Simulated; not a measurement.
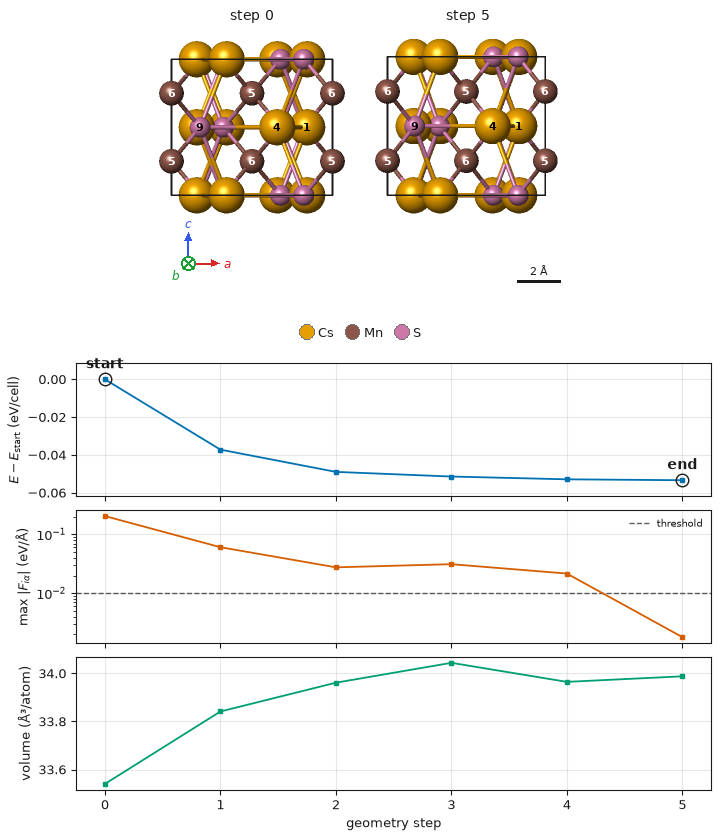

First and last geometry of a relaxation of a crystal of Cs$_{2}$MnS$_{2}$ (set up in Ibam), with the history of the run. A ball-and-stick model of the conventional cell (2 times the calculation's cell), seen along the b axis. Lengths and directions refer to the drawn axes.

Case: ferromagnetic.

Method: DFT PBE, scalar-relativistic, plane waves, PAW. Set-up: plane-wave cutoff 420 eV; k-point mesh 6 × 6 × 6; occupations gaussian; smearing width 0.02 eV; collinear spin; cell and atoms relaxed; force threshold 0.01 eV/Å; at most 60 steps.

> Read the history and describe the run.

The run was cut off at its time limit before it had confirmed the relaxation, so the last structure need not be the relaxed one. The largest moves relative to the cell, 0.072 Å, are those of Cs atoms. By element the largest moves are Cs 0.072 Å, S 0.050 Å. Mn stays in place. The drawn cell changes as follows: a 7.589 → 7.443 Å (−1.9 %), b 13.781 → 13.992 Å (+1.5 %), c 6.414 → 6.527 Å (+1.8 %); the volume changes by +1.3 %. Among the contacts that change: Cs–S 4.024 → 3.844 Å, Cs–S 3.508 → 3.614 Å, Cs–S 3.716 → 3.755 Å, Cs–S 3.525 → 3.562 Å. Bond angles that change, for instance: S–Mn–S 113.8° → 117.0°, S–Mn–S 99.2° → 96.6°, S–Cs–S 157.1° → 159.7°. The space group stays Ibam (No. 72). The energy falls by 53.4 meV per cell of the calculation in 5 geometry steps. The largest force component goes from 0.21 to 0.0018 eV/Å. Pressure: −0.11 GPa at the start and 0.00 GPa at the end.

Time and hardware: the PBE cell relaxation behind this (10 atoms in its input) was stopped at its time limit after 9.4 min of wall time on 2 threads of Arm Neoverse V1, with a peak memory of 1.6 GiB. The command was `dft run input.yaml --threads 2 --pin off --max-ram 5120MiB --backend cpu --events-out ev --progress --plain --runs-dir out`. The host was shared, so the time is rough. The program was a development build.
